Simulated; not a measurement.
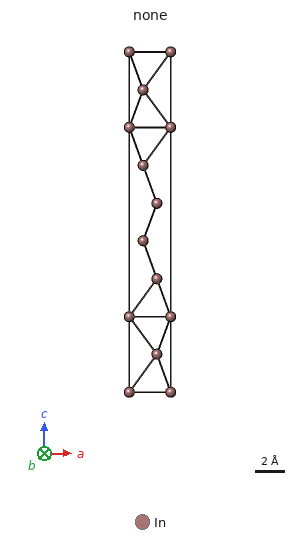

Crystalline In (set up in R-3m), relaxed (cell and atoms) with several dispersion corrections. The picture shows the result with none. A ball-and-stick model of the conventional cell (3 times the calculation's cell), seen along the b axis. Lengths and directions refer to the drawn axes.

Computed with an electronic-structure code: PBEsol, built-in PAW. Set-up: plane-wave cutoff 420 eV; k-point mesh 9 × 9 × 9; occupations fermi-dirac; smearing width 0.05 eV; no spin polarisation; cell and atoms relaxed; force threshold 0.01 eV/Å.

| dispersion correction | volume (Å³/atom) | a (Å) | c (Å) |
| --- | --- | --- | --- |
| none | 25.698 | 3.348 | 23.829 |
| D3(BJ)-ATM | 24.476 | 3.294 | 23.435 |
| D4 | 24.943 | 3.314 | 23.597 |
| D3(BJ) | ? | ? | ? |

Estimate the missing row from the others, and compare with the calculation.

Answer. With D3(BJ) the volume is the smallest of the series, below D3(BJ)-ATM (24.476). The calculation gives 24.362 Å³/atom (a = 3.288 Å, c = 23.415 Å). In order of volume: D3(BJ) < D3(BJ)-ATM < D4 < none; the spread is 5.5 %.

Each member starts from this one structure; whether another phase lies lower wasn't checked.

Run times: 4 timed runs behind this (inputs of 3 atoms) took 20 to 31 s of wall time each, on 2 threads of Arm Neoverse V2. Of these: PBEsol+D3(BJ) cell relaxation, 20 s; PBEsol+D4 cell relaxation, 24 s; PBEsol cell relaxation, 31 s. This isn't a like-for-like benchmark. The hosts were shared, and the program was a development build.
